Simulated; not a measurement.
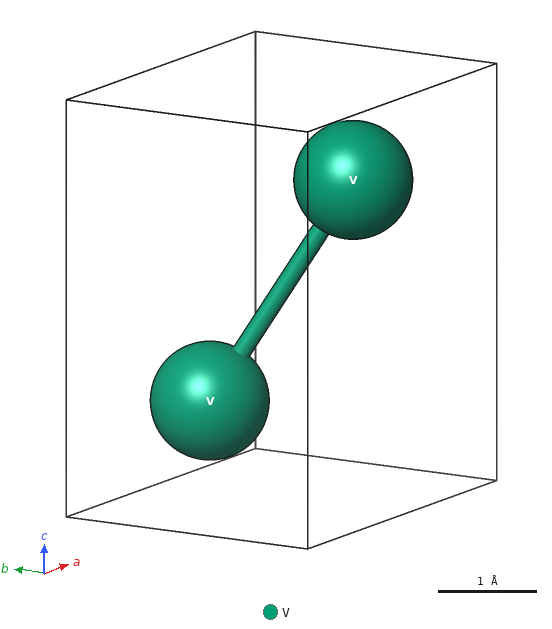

Ball-and-stick drawing of the structure, looking from a general direction. Lines trace the edges of the conventional unit cell.

**How many atoms belong to the cell?**

2 (vanadium), counting shared atoms by their share.

**State the lattice type.**

Primitive hexagonal.

**Determine the space group.**

P6_3/mmc (No. 194), with V on 2c.

**Give the prototype.**

Hexagonal close-packed (Mg type).

**Describe the bonded network.**

The bonds build a three-dimensional framework.

Starting structure: a structure as deposited in the Crystallography Open Database, with elements exchanged, so it need not be a known form of the compound. This is the structure after a relaxation with DFT PBE, scalar-relativistic, plane waves, PAW.

Run time: a run of the PBE cell relaxation behind this (2 atoms in its input) took 18 s (wall time) on one thread of Arm Neoverse V1, with a peak memory of 0.38 GiB. The host was shared, so the time is rough. The program was a development build.
